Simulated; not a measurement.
System NaI (space group I4_1/amd, No. 141); source of the atomic positions: the input geometry of an electronic-structure calculation (not necessarily at equilibrium).

```yaml
crystal:
  lattice:
    - [4.42903, 0.00000, 0.00000]
    - [0.00000, 4.42903, 0.00000]
    - [0.00000, 0.00000, 16.72754]
  atoms:
    - { symbol: Na, position: [0.50000, 0.00000, 0.25000] }
    - { symbol: Na, position: [0.50000, 0.50000, 0.00000] }
    - { symbol: I, position: [0.00000, 0.50000, 0.25000] }
    - { symbol: I, position: [0.00000, 0.00000, 0.00000] }
    - { symbol: Na, position: [0.00000, 0.50000, 0.75000] }
    - { symbol: Na, position: [0.00000, 0.00000, 0.50000] }
    - { symbol: I, position: [0.50000, 0.00000, 0.75000] }
    - { symbol: I, position: [0.50000, 0.50000, 0.50000] }
```

Describe how the polyhedra about Na are linked (bonds: I–Na below 3.5 Å).

Na: NaI4 square, sharing corners with four neighbours and edges with four neighbours.

They form layers of corner- and edge-sharing squares parallel to (001).

Centre to centre across a shared corner: 6.26 Å; across a shared edge: 4.43 Å.

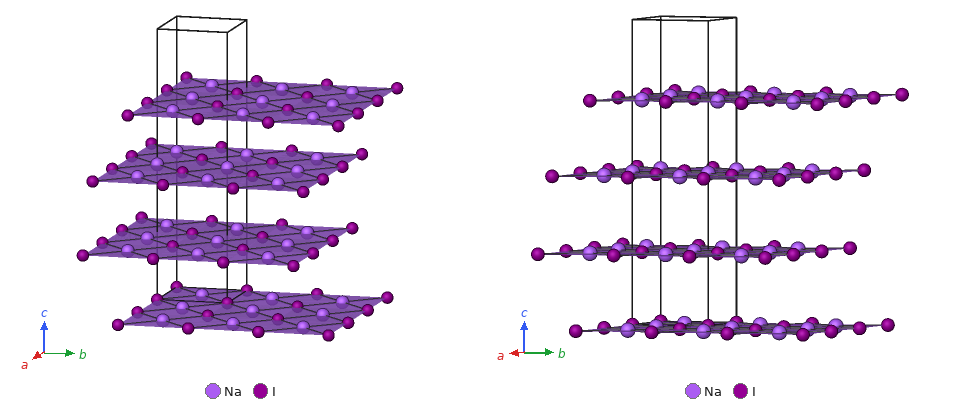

Polyhedra are drawn about Na (bonds: I–Na below 3.5 Å); other atoms are plain spheres. Two views of the same piece.

Cost: the PBE+D3(BJ) single point behind this (4 atoms in its input) took 20 s (wall time) on one thread (processor not recorded). Launch command: `dft run input.yaml --threads 1 --pin off --max-ram 1228MiB --backend cpu --events-out ev --progress --plain --runs-dir out`. The program was a development build.
